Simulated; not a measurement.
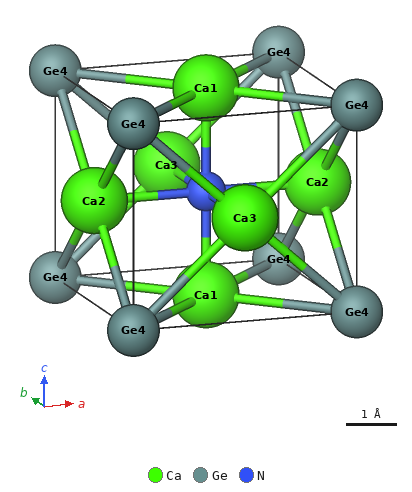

Figure 1. The input geometry of run A (ball-and-stick view of the cell of the calculation, set on other vectors, seen slightly off an axis; atoms are numbered from 1 in the order of the input).

## Two runs on Ca₃GeN

System: Ca₃GeN (5 atoms in the cell).
Method of run A: DFT PBEsol, scalar-relativistic, plane waves, PAW, no spin polarisation.

The structure derives from an entry of the Crystallography Open Database. Text and figures count atoms from 1; the logs count them from 0 in places.

## Input, run A
```yaml
crystal:
  lattice:
    - [4.28157, 0.0, 0.0]
    - [0.0, 4.7573, 0.0]
    - [0.0, 0.0, 4.7573]
  atoms:
    - { symbol: Ca, position: [0.0, 0.5, 0.5] }
    - { symbol: Ca, position: [0.5, 0.0, 0.5] }
    - { symbol: Ca, position: [0.5, 0.5, 0.0] }
    - { symbol: Ge, position: [0.0, 0.0, 0.0] }
    - { symbol: "N", position: [0.5, 0.5, 0.5] }
basis:
  ecutwfc: 420
kpoints:
  mp_grid: { grid: [10, 10, 10] }
hamiltonian:
  xc: pbesol
scf:
  occupations: { method: gaussian, width: 0.15 }
output:
  forces: true
  stress: true
  eigenvalues: true
```

Hardware: 1 thread of an Arm (aarch64) CPU, shared host.

## Output, shortened to warnings, some set-up lines, iterations and results (run A)
```
Basis set: ecut = 420 eV, 1903 PW (Γ), exchange–correlation on 60×64×64 points (8 copies of the dense FFT grid, shifted against one another)
Symmetry: 16 space group operations
k-points: 126 of 1000
Initial density: superposition of atomic densities (neutral atoms: chi_scale 0, normalization atom), corrected by the library's trained network
[...]
SCF iter   1: F=—  HF=-10016.744679 eV  |F-HF|=—  |Δ(HF+E_count)|=         —  Δρ=1.33e-2  dr2=3.00e-1  ethr=1.77e-3  ⟨swp⟩=7.9  Hψ=17135  notcnv=0
SCF iter   2: F=—  HF=-10016.715512 eV  |F-HF|=—  |Δ(HF+E_count)|=   2.92e-2  Δρ=5.58e-3  dr2=5.58e-2  ethr=6.13e-4  ⟨swp⟩=1.0  Hψ=4788  notcnv=0  defer=1
SCF iter   3: F=—  HF=-10016.708348 eV  |F-HF|=—  |Δ(HF+E_count)|=   7.16e-3  Δρ=1.23e-3  dr2=1.83e-3  ethr=1.14e-4  ⟨swp⟩=2.0  Hψ=4105  notcnv=0  defer=6
SCF iter   4: F=—  HF=-10016.708036 eV  |F-HF|=—  |Δ(HF+E_count)|=   3.11e-4  Δρ=3.41e-4  dr2=2.12e-4  ethr=3.74e-6  ⟨swp⟩=2.1  Hψ=6212  notcnv=0  defer=6
SCF iter   5: F=—  HF=-10016.707968 eV  |F-HF|=—  |Δ(HF+E_count)|=   6.86e-5  Δρ=1.49e-4  dr2=3.61e-5  ethr=4.33e-7  ⟨swp⟩=2.0  Hψ=6330  notcnv=0  defer=6
SCF iter   6: F=—  HF=-10016.708065 eV  |F-HF|=—  |Δ(HF+E_count)|=   9.74e-5  Δρ=6.22e-5  dr2=5.11e-6  ethr=7.37e-8  ⟨swp⟩=2.0  Hψ=6299  notcnv=0  defer=6
SCF iter   7: F=—  HF=-10016.708064 eV  |F-HF|=—  |Δ(HF+E_count)|=   7.69e-7  Δρ=1.41e-5  dr2=2.62e-7  ethr=1.04e-8  ⟨swp⟩=2.7  Hψ=6058  notcnv=0  defer=6
SCF iter   8: F=-10016.708064 eV  HF=-10016.708064 eV  |F-HF|=6.63e-9  |Δ(HF+E_count)|=   1.95e-8  Δρ=3.58e-6  dr2=1.88e-8  ethr=2.04e-10  ⟨swp⟩=8.3  Hψ=14773  notcnv=0
SCF 1 converged in 8 iterations: F = -10016.708064 eV  dr2 = 1.88e-8
SCF converged after 8 iterations
Free energy (F): -10016.708064 eV
Harris-Foulkes:  -10016.708064 eV  (|F-HF|=6.63e-9)
Internal energy: -10016.680290 eV  (E = F + TS)
E sigma→0 (E₀):  -10016.694177 eV
Entropy (-TS):   -0.027774 eV (-5.555 meV/atom)
Fermi energy:    8.697520 eV
--- Per-component energies (eV) ---
  E_band       = -456.280252
  E_kinetic    = 1087.592065
  E_local      = -4496.320841  (includes V_loc(G=0)·N_el)
  E_nonlocal   = 660.497266
  E_hartree    = 1738.129169
  E_xc         = -546.522107
  E_vxc        = -657.837848  (∫ρ·V_xc dr)
  E_paw        = -4611.845375  (= ΣΔE_a)
  E_vpaw       = -526.470938  (= ΣTr[D̂ρ^β])
  E_aug_tail   = 0.000345  (compensation charges beyond the density's cutoff)
  E_ewald      = -3849.513229
  E_core_change = 1.302418  (= ΣΔE_core)
  E_smearing   = -0.027774  (= −TS)
  E_closure    = 0.000000  (closes the sum)
  Σ components = -10016.708064   (vs F -10016.708064, Δ=0.00e0)
--- Forces (eV/Å), atoms counted from 1 ---
  atom   1  Ca     0.00000000     0.00000000     0.00000000
  atom   2  Ca     0.00000000     0.00000000     0.00000000
  atom   3  Ca     0.00000000     0.00000000     0.00000000
  atom   4  Ge    -0.00000000     0.00000000     0.00000000
  atom   5  N      0.00000000     0.00000000     0.00000000
  max |Σ_I F_I| component: 5.32e-30 eV/Å
--- Stress (GPa, compression-positive) ---
       16.488860      -0.000000       0.000000
       -0.000000       4.442598       0.000000
        0.000000       0.000000       4.442598
  P = ⅓ Tr σ = 8.4580 GPa (84.580 kbar)
```

Run B used a changed input.

## The two runs side by side

| quantity | run A | run B |
| --- | --- | --- |
| outcome | converged | converged |
| free energy per atom (eV) | −2003.3416 | −2003.4357 |
| energy per atom, smearing taken to zero (eV) | −2003.3388 | −2003.4312 |
| gap on the mesh (eV) | 0.00 | 0.00 |
| pressure (GPa) | 8.46 | −1.43 |
| volume per atom (Å³) | 19.38 | 22.07 |
| largest force (eV/Å) | 0.000 | 0.000 |
| SCF iterations | 8 | 8 |
| irreducible k-points | 126 | 126 |
| plane waves at Γ | 1903 | 2129 |
| wall time (shared host) | 24 s | 27 s |

Which change of the input explains these differences?

The change (lines with − go, lines with + come):
```diff
-    - [4.28157, 0.0, 0.0]
+    - [4.8762325, 0.0, 0.0]
```

With the same functional and potentials, run B lies 94.0 meV per atom lower. The pressure goes from 8.46 to −1.43 GPa. The volume per atom goes from 19.38 to 22.07 Å³. The number of SCF iterations is the same. The plane waves at Γ go from 1903 to 2129.

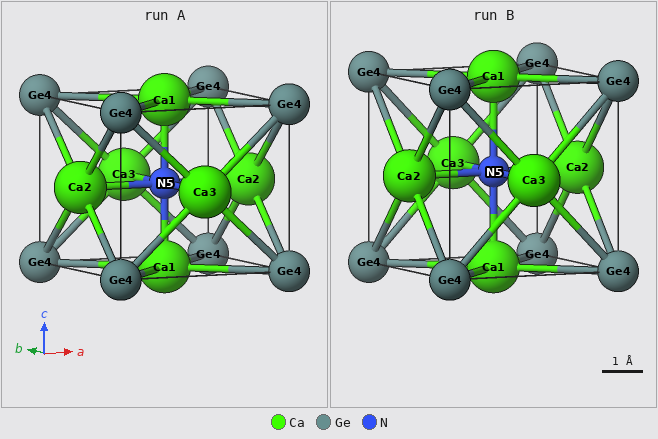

Figure 2. The two input geometries at one scale (ball-and-stick view of the cell of the calculation, set on other vectors, seen at an oblique angle). The atoms keep their places relative to the cell (all moves are under 0.005 Å). The drawn cell changes as follows: a = b stay at 4.757 Å, c 4.282 → 4.876 Å (+13.9 %); the volume changes by +13.9 %. Among the contacts that change: Ca1–N5 2.141 → 2.438 Å, Ca2–Ge4 3.200 → 3.406 Å.

## Output, shortened to warnings, some set-up lines, iterations and results (run B)
```
Basis set: ecut = 420 eV, 2129 PW (Γ), exchange–correlation on 72×64×64 points (8 copies of the dense FFT grid, shifted against one another)
Symmetry: 16 space group operations
k-points: 126 of 1000
Initial density: superposition of atomic densities (neutral atoms: chi_scale 0, normalization atom), corrected by the library's trained network
[...]
SCF iter   1: F=—  HF=-10017.200090 eV  |F-HF|=—  |Δ(HF+E_count)|=         —  Δρ=9.11e-3  dr2=1.36e-1  ethr=1.77e-3  ⟨swp⟩=7.9  Hψ=17003  notcnv=0
SCF iter   2: F=—  HF=-10017.181518 eV  |F-HF|=—  |Δ(HF+E_count)|=   1.86e-2  Δρ=3.48e-3  dr2=2.30e-2  ethr=2.78e-4  ⟨swp⟩=1.9  Hψ=5062  notcnv=0  defer=2
SCF iter   3: F=—  HF=-10017.178278 eV  |F-HF|=—  |Δ(HF+E_count)|=   3.24e-3  Δρ=7.16e-4  dr2=5.69e-4  ethr=4.70e-5  ⟨swp⟩=2.0  Hψ=4461  notcnv=0  defer=9
SCF iter   4: F=—  HF=-10017.178233 eV  |F-HF|=—  |Δ(HF+E_count)|=   4.55e-5  Δρ=3.01e-4  dr2=1.99e-4  ethr=1.16e-6  ⟨swp⟩=2.0  Hψ=6358  notcnv=0  defer=6
SCF iter   5: F=—  HF=-10017.178177 eV  |F-HF|=—  |Δ(HF+E_count)|=   5.57e-5  Δρ=1.41e-4  dr2=3.65e-5  ethr=4.06e-7  ⟨swp⟩=2.0  Hψ=6316  notcnv=0  defer=5
SCF iter   6: F=—  HF=-10017.178264 eV  |F-HF|=—  |Δ(HF+E_count)|=   8.71e-5  Δρ=8.95e-5  dr2=1.05e-5  ethr=7.44e-8  ⟨swp⟩=2.0  Hψ=4607  notcnv=0  defer=8
SCF iter   7: F=—  HF=-10017.178262 eV  |F-HF|=—  |Δ(HF+E_count)|=   1.66e-6  Δρ=1.11e-5  dr2=1.92e-7  ethr=2.14e-8  ⟨swp⟩=2.0  Hψ=4504  notcnv=0  defer=8
SCF iter   8: F=-10017.178262 eV  HF=-10017.178262 eV  |F-HF|=1.07e-8  |Δ(HF+E_count)|=   5.03e-9  Δρ=4.07e-6  dr2=2.77e-8  ethr=2.04e-10  ⟨swp⟩=8.6  Hψ=16445  notcnv=0
SCF 1 converged in 8 iterations: F = -10017.178262 eV  dr2 = 2.77e-8
SCF converged after 8 iterations
Free energy (F): -10017.178262 eV
Harris-Foulkes:  -10017.178262 eV  (|F-HF|=1.07e-8)
Internal energy: -10017.134154 eV  (E = F + TS)
E sigma→0 (E₀):  -10017.156208 eV
Entropy (-TS):   -0.044109 eV (-8.822 meV/atom)
Fermi energy:    7.342247 eV
--- Per-component energies (eV) ---
  E_band       = -531.756625
  E_kinetic    = 1075.652330
  E_local      = -4731.374800  (includes V_loc(G=0)·N_el)
  E_nonlocal   = 658.466480
  E_hartree    = 1821.329954
  E_xc         = -542.409131
  E_vxc        = -652.318350  (∫ρ·V_xc dr)
  E_paw        = -4610.629905  (= ΣΔE_a)
  E_vpaw       = -524.841124  (= ΣTr[D̂ρ^β])
  E_aug_tail   = 0.000336  (compensation charges beyond the density's cutoff)
  E_ewald      = -3689.471836
  E_core_change = 1.302418  (= ΣΔE_core)
  E_smearing   = -0.044109  (= −TS)
  E_closure    = -0.000000  (closes the sum)
  Σ components = -10017.178262   (vs F -10017.178262, Δ=0.00e0)
--- Forces (eV/Å), atoms counted from 1 ---
  atom   1  Ca    -0.00000000    -0.00000000     0.00000000
  atom   2  Ca     0.00000000     0.00000000     0.00000000
  atom   3  Ca     0.00000000     0.00000000     0.00000000
  atom   4  Ge    -0.00000000     0.00000000     0.00000000
  atom   5  N     -0.00000000     0.00000000     0.00000000
  max |Σ_I F_I| component: 6.31e-30 eV/Å
--- Stress (GPa, compression-positive) ---
       -2.532484      -0.000000       0.000000
       -0.000000      -0.882957       0.000000
        0.000000       0.000000      -0.882957
  P = ⅓ Tr σ = -1.4328 GPa (-14.328 kbar)
```

For both runs: The cell holds an odd number of electrons but the run has no spin polarisation.
